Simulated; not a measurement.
## Field-gradient calculation of Bi2O3 (part 1 of 2)

- system: Bi2O3 (I23, 30 atoms in the cell)
- method: DFT, PBE, plane-wave PAW, default files, scalar-relativistic, no spin polarisation

It belongs to a series of runs on one base structure; here: core holes.

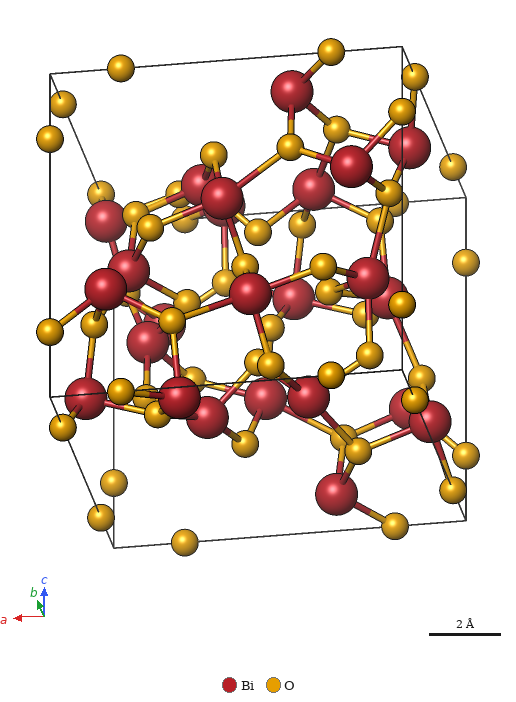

Fig. 1: The structure as given in the input (ball-and-stick view of the cell 2 times as large as that of the calculation, set on its symmetry axes, seen at an oblique angle). Near neighbours in the crystal (not all of them lie inside the picture): Bi has 4 O at 2.10 to 2.47 Å; O has 3 Bi at 2.10 to 2.47 Å; O has 2 Bi at 2.11 Å.

Input file
```yaml
crystal:
  lattice:
    - [-5.04, 5.04, 5.04]
    - [5.04, -5.04, 5.04]
    - [5.04, 5.04, -5.04]
  atoms:
    - { symbol: Bi, position: [0.1911729398, 0.3801712306, 0.4910568762] }
    - { symbol: Bi, position: [0.8891143544, 0.7001160635, 0.5089431238] }
    - { symbol: Bi, position: [0.8088270602, 0.2998839365, 0.1889982909] }
    - { symbol: Bi, position: [0.1108856456, 0.6198287694, 0.8110017091] }
    - { symbol: Bi, position: [0.4910568762, 0.1911729398, 0.3801712306] }
    - { symbol: Bi, position: [0.5089431238, 0.8891143544, 0.7001160635] }
    - { symbol: Bi, position: [0.1889982909, 0.8088270602, 0.2998839365] }
    - { symbol: Bi, position: [0.8110017091, 0.1108856456, 0.6198287694] }
    - { symbol: Bi, position: [0.3801712306, 0.4910568762, 0.1911729398] }
    - { symbol: Bi, position: [0.7001160635, 0.5089431238, 0.8891143544] }
    - { symbol: Bi, position: [0.2998839365, 0.1889982909, 0.8088270602] }
    - { symbol: Bi, position: [0.6198287694, 0.8110017091, 0.1108856456] }
    - { symbol: O, position: [0.3265554504, 0.5775832058, 0.4130660476] }
    - { symbol: O, position: [0.1645171583, 0.9134894028, 0.5869339524] }
    - { symbol: O, position: [0.6734445496, 0.0865105972, 0.2510277554] }
    - { symbol: O, position: [0.8354828417, 0.4224167942, 0.7489722446] }
    - { symbol: O, position: [0.4130660476, 0.3265554504, 0.5775832058] }
    - { symbol: O, position: [0.5869339524, 0.1645171583, 0.9134894028] }
    - { symbol: O, position: [0.2510277554, 0.6734445496, 0.0865105972] }
    - { symbol: O, position: [0.7489722446, 0.8354828417, 0.4224167942] }
    - { symbol: O, position: [0.5775832058, 0.4130660476, 0.3265554504] }
    - { symbol: O, position: [0.9134894028, 0.5869339524, 0.1645171583] }
    - { symbol: O, position: [0.0865105972, 0.2510277554, 0.6734445496] }
    - { symbol: O, position: [0.4224167942, 0.7489722446, 0.8354828417] }
    - { symbol: O, position: [0.0, 0.2014618482, 0.2014618482] }
    - { symbol: O, position: [0.0, 0.7985381518, 0.7985381518] }
    - { symbol: O, position: [0.2014618482, 0.0, 0.2014618482] }
    - { symbol: O, position: [0.7985381518, 0.0, 0.7985381518] }
    - { symbol: O, position: [0.2014618482, 0.2014618482, 0.0] }
    - { symbol: O, position: [0.7985381518, 0.7985381518, 0.0] }
kpoints:
  mp_grid: { grid: [3, 3, 3] }
scf:
  occupations: { method: fixed }
hamiltonian:
  xc: pbe
  pseudopotentials: { kind: paw }
output:
  forces: true
  efg:
    quadrupole_moments_barn: { Bi: -0.516, O: -0.02558 }
    contact_densities: true
  core_levels:
    shells: { O: "1s", Bi: "4f" }
    counted_from: valence_top
    eps_inf: [7.479, 7.479, 7.479]
    add_spin: false
```

Machine: 1 thread of Intel Xeon (Granite Rapids), 128 GiB of memory available, shared host.

Command:
```bash
dft run input.yaml --threads 1 --pin off --max-ram 3072MiB --backend cpu --events-out ev --progress --plain --runs-dir out
```

Output
```
Bi: output.efg is read without spin–orbit coupling, which moves field gradients at and beside such atoms by some per cent and up to a factor of two; PAW files take it under magnetization.noncollinear and magnetization.spin_orbit
Engine: dft, x86_64-unknown-linux-gnu
Pseudopotentials: kind: paw
Pseudopotential: Bi, paw, valence charge 15, recommended cutoff 420 eV (normal), Bi.paw
Pseudopotential: O, paw, valence charge 6, recommended cutoff 420 eV (normal), O.paw
Functional definition: PBE
  parameter kappa = 0.804
  parameter beta = 0.06672455060314922
  exchange = pbe_x(kappa = kappa, mu = beta*pi^2/3)
  correlation = pbe_c(beta = beta)
Crystal: 30 atoms, lattice volume = 512.096 Å³
Basis set: ecut = 420 eV, 10005 PW (Γ), exchange–correlation on 120×120×120 points (8 copies of the dense FFT grid, shifted against one another)
Bands: 174, of which v1, the nominal top of the filled ones, is band 144 counted from 1 (143 counted from 0)
Symmetry: 12 space group operations
Space group: I23 (ITA 197), of the structure as read, at distance tolerance 8.0e-5 Å
k-points: 4 of 27 (time reversal used)
Non-local potential: Bi, projectors of the file, l = 0: 2, l = 1: 2, l = 2: 2, l = 3: 2
Non-local potential: O, projectors of the file, l = 0: 2, l = 1: 2, l = 2: 1
PAW form: soft (Blöchl's): semilocal exchange-correlation on the pseudo side does not see the compensation charge
PAW one-centre angular grid: Bi, 590 points (default); XC on 64 Gauss nodes
PAW one-centre angular grid: O, 110 points (default); XC on 64 Gauss nodes
Initial density: superposition of atomic densities (neutral atoms: chi_scale 0, normalization atom), corrected by the library's trained network
Initial wavefunctions: pseudopotential atomic-orbital guess
Functional: x = pbe(κ = 0.804, μ = 0.2195149727645171), c = pbe(β = 0.06672455060314922)
SCF iter   1: F=—  HF=-158952.184894 eV  |F-HF|=—  |Δ(HF+E_count)|=         —  Δρ=4.40e-3  dr2=4.54e-2  ethr=1.77e-3  ⟨swp⟩=5.0  Hψ=2298  notcnv=0  defer=110
preconditioner: auto → Resta (q_TF=auto, 2.479 Å⁻¹)  ε∞=3.5  [insulator: Δε(μ)=1.288 eV  Ē_g=17.769 eV  n_scr=134 (ndim 8)  ℏωp=27.8 eV  f_vac=0.064  ε∞_Penn≈3.5]
SCF iter   2: F=—  HF=-158952.188518 eV  |F-HF|=—  |Δ(HF+E_count)|=   3.62e-3  Δρ=2.25e-3  dr2=1.42e-2  ethr=1.58e-5  ⟨swp⟩=3.5  Hψ=1364  notcnv=0  defer=112
SCF iter   3: F=—  HF=-158952.191698 eV  |F-HF|=—  |Δ(HF+E_count)|=   3.18e-3  Δρ=1.49e-3  dr2=1.38e-2  ethr=4.92e-6  ⟨swp⟩=2.0  Hψ=941  notcnv=0  defer=112
SCF iter   4: F=—  HF=-158952.190805 eV  |F-HF|=—  |Δ(HF+E_count)|=   8.93e-4  Δρ=4.33e-4  dr2=1.33e-3  ethr=4.80e-6  ⟨swp⟩=2.0  Hψ=799  notcnv=0  defer=112
SCF iter   5: F=—  HF=-158952.190934 eV  |F-HF|=—  |Δ(HF+E_count)|=   1.28e-4  Δρ=2.09e-4  dr2=2.53e-4  ethr=4.64e-7  ⟨swp⟩=2.0  Hψ=852  notcnv=0  defer=98
SCF iter   6: F=—  HF=-158952.191003 eV  |F-HF|=—  |Δ(HF+E_count)|=   6.95e-5  Δρ=5.71e-5  dr2=2.14e-5  ethr=8.80e-8  ⟨swp⟩=2.0  Hψ=865  notcnv=0  defer=94
SCF iter   7: F=—  HF=-158952.191572 eV  |F-HF|=—  |Δ(HF+E_count)|=   5.69e-4  Δρ=1.56e-5  dr2=1.68e-6  ethr=7.44e-9  ⟨swp⟩=2.0  Hψ=888  notcnv=0  defer=94
SCF iter   8: F=-158952.191576 eV  HF=-158952.191576 eV  |F-HF|=2.26e-7  |Δ(HF+E_count)|=   3.68e-6  Δρ=3.42e-6  dr2=9.53e-8  ethr=3.47e-11  ⟨swp⟩=11.0  Hψ=4357  notcnv=0
SCF 1 converged in 8 iterations: F = -158952.191576 eV  dr2 = 9.53e-8
  greatest PAW one-centre occupation: 0.991 electrons in one spin orbital (limit 2), on the Bi atom at site 10 (counted from 0), in its partial waves of l = 2
```

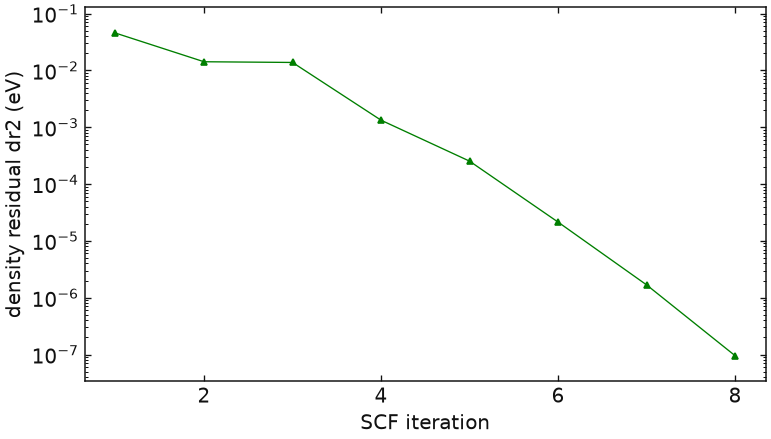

Fig. 2: Convergence of the self-consistent field: density residual dr2 against the SCF iteration. The residual falls at every step.

```
── core hole 1/3: 4f of Bi 0 ──
── 4f of Bi 0: 148.259 eV over the cell without the hole, in 14 iterations ──
── core hole 2/3: 1s of O 12 ──
── 1s of O 12: 518.465 eV over the cell without the hole, in 14 iterations ──
── core hole 3/3: 1s of O 24 ──
── 1s of O 24: 517.478 eV over the cell without the hole, in 14 iterations ──
SCF converged after 8 iterations
Free energy (F): -158952.191576 eV
Harris-Foulkes:  -158952.191576 eV  (|F-HF|=2.26e-7)
Internal energy: -158952.191576 eV  (E = F + TS)
E sigma→0 (E₀):  -158952.191576 eV
Fermi energy:    9.392349 eV
--- Per-component energies (eV) ---
  E_band       = -1172.566868
  E_kinetic    = 6792.390671
  E_local      = -24501.624336  (includes V_loc(G=0)·N_el)
  E_nonlocal   = 7643.067243
  E_hartree    = 8211.567710
  E_xc         = -3155.843519
  E_vxc        = -3440.271501  (∫ρ·V_xc dr)
  E_paw        = -130810.723107  (= ΣΔE_a)
  E_vpaw       = -4089.311030  (= ΣTr[D̂ρ^β])
  E_aug_tail   = 0.036881  (compensation charges beyond the density's cutoff)
  E_ewald      = -23131.063119
  E_smearing   = -0.000000  (= −TS)
  E_closure    = 0.000000  (closes the sum)
  Σ components = -158952.191576   (vs F -158952.191576, Δ=0.00e0)
--- Forces (eV/Å), atoms counted from 1 ---
  atom   1  Bi    -0.00789409    -0.00415922     0.00583157
  atom   2  Bi     0.00789409     0.00415922     0.00583157
  atom   3  Bi    -0.00789409     0.00415922    -0.00583157
  atom   4  Bi     0.00789409    -0.00415922    -0.00583157
  atom   5  Bi     0.00583157    -0.00789409    -0.00415922
  atom   6  Bi     0.00583157     0.00789409     0.00415922
  atom   7  Bi    -0.00583157    -0.00789409     0.00415922
  atom   8  Bi    -0.00583157     0.00789409    -0.00415922
  atom   9  Bi    -0.00415922     0.00583157    -0.00789409
  atom  10  Bi     0.00415922     0.00583157     0.00789409
  atom  11  Bi     0.00415922    -0.00583157    -0.00789409
  atom  12  Bi    -0.00415922    -0.00583157     0.00789409
  atom  13  O      0.00198500    -0.00692938     0.01037131
  atom  14  O     -0.00198500     0.00692938     0.01037131
  atom  15  O      0.00198500     0.00692938    -0.01037131
  atom  16  O     -0.00198500    -0.00692938    -0.01037131
  atom  17  O      0.01037131     0.00198500    -0.00692938
  atom  18  O      0.01037131    -0.00198500     0.00692938
  atom  19  O     -0.01037131     0.00198500     0.00692938
  atom  20  O     -0.01037131    -0.00198500    -0.00692938
  atom  21  O     -0.00692938     0.01037131     0.00198500
  atom  22  O      0.00692938     0.01037131    -0.00198500
  atom  23  O      0.00692938    -0.01037131     0.00198500
  atom  24  O     -0.00692938    -0.01037131    -0.00198500
  atom  25  O     -0.01373733     0.00000000    -0.00000000
  atom  26  O      0.01373733    -0.00000000    -0.00000000
  atom  27  O      0.00000000    -0.01373733     0.00000000
  atom  28  O     -0.00000000     0.01373733     0.00000000
  atom  29  O      0.00000000    -0.00000000    -0.01373733
  atom  30  O     -0.00000000    -0.00000000     0.01373733
  max |Σ_I F_I| component: 1.23e-17 eV/Å
--- PAW observables at the nuclei: V_zz in 10²¹ V/m², potentials from the cell's mean, atoms counted from 1 ---
  atom   1  Bi V_zz =   +38.696898   η = 0.7421   by run symmetry: allowed   C_q = -482.8144 MHz
            electrostatic potential = -17830.320113 V   contact ρ = 17906556.004956 e/Å³
  atom   2  Bi V_zz =   +38.696898   η = 0.7421   by run symmetry: allowed   C_q = -482.8144 MHz
            electrostatic potential = -17830.320113 V   contact ρ = 17906556.004956 e/Å³
  atom   3  Bi V_zz =   +38.696898   η = 0.7421   by run symmetry: allowed   C_q = -482.8144 MHz
            electrostatic potential = -17830.320113 V   contact ρ = 17906556.004956 e/Å³
  atom   4  Bi V_zz =   +38.696898   η = 0.7421   by run symmetry: allowed   C_q = -482.8144 MHz
            electrostatic potential = -17830.320113 V   contact ρ = 17906556.004956 e/Å³
  atom   5  Bi V_zz =   +38.696898   η = 0.7421   by run symmetry: allowed   C_q = -482.8144 MHz
            electrostatic potential = -17830.320113 V   contact ρ = 17906556.004956 e/Å³
  atom   6  Bi V_zz =   +38.696898   η = 0.7421   by run symmetry: allowed   C_q = -482.8144 MHz
            electrostatic potential = -17830.320113 V   contact ρ = 17906556.004956 e/Å³
  atom   7  Bi V_zz =   +38.696898   η = 0.7421   by run symmetry: allowed   C_q = -482.8144 MHz
            electrostatic potential = -17830.320113 V   contact ρ = 17906556.004956 e/Å³
  atom   8  Bi V_zz =   +38.696898   η = 0.7421   by run symmetry: allowed   C_q = -482.8144 MHz
            electrostatic potential = -17830.320113 V   contact ρ = 17906556.004956 e/Å³
  atom   9  Bi V_zz =   +38.696898   η = 0.7421   by run symmetry: allowed   C_q = -482.8144 MHz
            electrostatic potential = -17830.320113 V   contact ρ = 17906556.004956 e/Å³
  atom  10  Bi V_zz =   +38.696898   η = 0.7421   by run symmetry: allowed   C_q = -482.8144 MHz
            electrostatic potential = -17830.320113 V   contact ρ = 17906556.004956 e/Å³
  atom  11  Bi V_zz =   +38.696898   η = 0.7421   by run symmetry: allowed   C_q = -482.8144 MHz
            electrostatic potential = -17830.320113 V   contact ρ = 17906556.004956 e/Å³
  atom  12  Bi V_zz =   +38.696898   η = 0.7421   by run symmetry: allowed   C_q = -482.8144 MHz
            electrostatic potential = -17830.320113 V   contact ρ = 17906556.004956 e/Å³
  atom  13  O  V_zz =    +7.579681   η = 0.6960   by run symmetry: allowed   C_q = -4.6882 MHz
            electrostatic potential = -626.908544 V   contact ρ = 2160.088788 e/Å³
  atom  14  O  V_zz =    +7.579681   η = 0.6960   by run symmetry: allowed   C_q = -4.6882 MHz
            electrostatic potential = -626.908544 V   contact ρ = 2160.088788 e/Å³
  atom  15  O  V_zz =    +7.579681   η = 0.6960   by run symmetry: allowed   C_q = -4.6882 MHz
            electrostatic potential = -626.908544 V   contact ρ = 2160.088788 e/Å³
  atom  16  O  V_zz =    +7.579681   η = 0.6960   by run symmetry: allowed   C_q = -4.6882 MHz
            electrostatic potential = -626.908544 V   contact ρ = 2160.088788 e/Å³
  atom  17  O  V_zz =    +7.579681   η = 0.6960   by run symmetry: allowed   C_q = -4.6882 MHz
            electrostatic potential = -626.908544 V   contact ρ = 2160.088788 e/Å³
  atom  18  O  V_zz =    +7.579681   η = 0.6960   by run symmetry: allowed   C_q = -4.6882 MHz
            electrostatic potential = -626.908544 V   contact ρ = 2160.088788 e/Å³
  atom  19  O  V_zz =    +7.579681   η = 0.6960   by run symmetry: allowed   C_q = -4.6882 MHz
            electrostatic potential = -626.908544 V   contact ρ = 2160.088788 e/Å³
  atom  20  O  V_zz =    +7.579681   η = 0.6960   by run symmetry: allowed   C_q = -4.6882 MHz
            electrostatic potential = -626.908544 V   contact ρ = 2160.088788 e/Å³
  atom  21  O  V_zz =    +7.579681   η = 0.6960   by run symmetry: allowed   C_q = -4.6882 MHz
            electrostatic potential = -626.908544 V   contact ρ = 2160.088788 e/Å³
  atom  22  O  V_zz =    +7.579681   η = 0.6960   by run symmetry: allowed   C_q = -4.6882 MHz
            electrostatic potential = -626.908544 V   contact ρ = 2160.088788 e/Å³
  atom  23  O  V_zz =    +7.579681   η = 0.6960   by run symmetry: allowed   C_q = -4.6882 MHz
            electrostatic potential = -626.908544 V   contact ρ = 2160.088788 e/Å³
  atom  24  O  V_zz =    +7.579681   η = 0.6960   by run symmetry: allowed   C_q = -4.6882 MHz
            electrostatic potential = -626.908544 V   contact ρ = 2160.088788 e/Å³
  atom  25  O  V_zz =    +7.591578   η = 0.9134   by run symmetry: allowed   C_q = -4.6956 MHz
            electrostatic potential = -627.789996 V   contact ρ = 2161.744344 e/Å³
  atom  26  O  V_zz =    +7.591578   η = 0.9134   by run symmetry: allowed   C_q = -4.6956 MHz
            electrostatic potential = -627.789996 V   contact ρ = 2161.744344 e/Å³
  atom  27  O  V_zz =    +7.591578   η = 0.9134   by run symmetry: allowed   C_q = -4.6956 MHz
            electrostatic potential = -627.789996 V   contact ρ = 2161.744344 e/Å³
  atom  28  O  V_zz =    +7.591578   η = 0.9134   by run symmetry: allowed   C_q = -4.6956 MHz
            electrostatic potential = -627.789996 V   contact ρ = 2161.744344 e/Å³
  atom  29  O  V_zz =    +7.591578   η = 0.9134   by run symmetry: allowed   C_q = -4.6956 MHz
            electrostatic potential = -627.789996 V   contact ρ = 2161.744344 e/Å³
  atom  30  O  V_zz =    +7.591578   η = 0.9134   by run symmetry: allowed   C_q = -4.6956 MHz
            electrostatic potential = -627.789996 V   contact ρ = 2161.744344 e/Å³
--- Band table (eV) ---
```

Time and hardware: the run behind this (30 atoms in its input) took 6.7 min (wall time) on one thread of Intel Xeon 6975P-C (Granite Rapids). The machine was shared with other jobs. The program was a development build.
